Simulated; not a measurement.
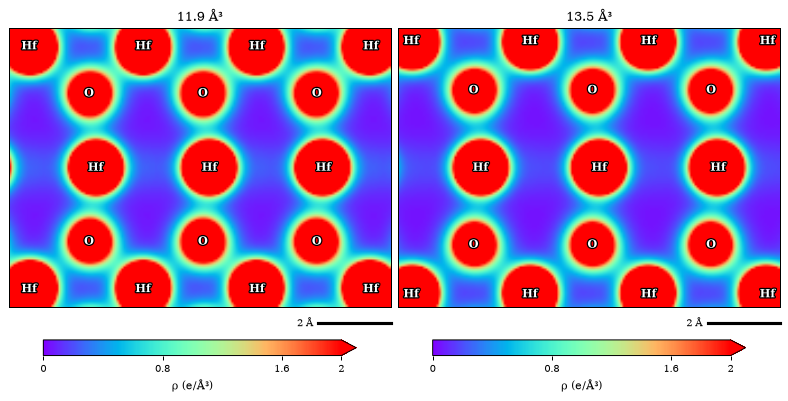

HfO2. The valence pseudo-density of cells scaled evenly to different volumes (given per atom above each panel), on the (110) plane of each (indices in the axes of the cell below), at one length scale and on one colour scale.

A point of a scan over the structure, not its minimum; a cell that goes back to a database of computed crystals (as listed there, or changed since), not necessarily the ambient phase; PAW files of the earlier set (soft_1).

The calculation used an electronic-structure code, DFT PBE, scalar-relativistic, plane waves, PAW.

In a PAW calculation such maps are meaningful between the atoms, not at the nuclei.

The largest cell:

```xyz
6
Lattice="4.9627 0.0000 0.0000 0.0000 4.9627 0.0000 0.0000 0.0000 3.2920" Properties=species:S:1:pos:R:3 pbc="T T T"
Hf    0.0000    0.0000    3.1544
Hf    2.4814    2.4814    1.7836
O     0.9668    3.9959    1.6018
O     1.5145    1.5145    0.0441
O     3.4482    3.4482    0.0441
O     3.9959    0.9668    1.6018
```

| volume (Å³/atom) | Hf–O contact in the plane (Å) | ρ at its midpoint (e/Å³) | pressure (GPa) | gap on the mesh (eV) | 
| --- | --- | --- | --- | --- |
| 11.92 | 1.984 | 0.876 | 19.8 | 4.31 | 
| 12.54 | 2.018 | ? | ? | ? | 
| 13.51 | 2.069 | 0.731 | −9.0 | 3.82 | 

> Estimate the missing row, and compare with the calculation.

Over the known rows ln ρ falls by 2.13 per Å of Hf–O distance (the line through the two), which gives 0.815 e/Å³ at 2.018 Å; the calculation gives 0.815 e/Å³. For the pressure, a straight line in volume between the neighbouring rows gives 8.6 GPa; the calculation gives 6.3, lower because pressure rises ever faster on compression. For the gap on the mesh, a straight line in volume between the neighbouring rows gives 4.12 eV; the calculation gives 4.11.

Cost: 3 timed runs behind this (PBE single point; inputs of 6 atoms) took 30 to 35 s of wall time each, on 2 threads of Arm Neoverse N1. Launch command: `dft run input.yaml --threads 2 --pin off --max-ram 4096MiB --backend cpu --events-out ev --progress --plain --runs-dir out`. The hosts were shared, and the program was a development build.
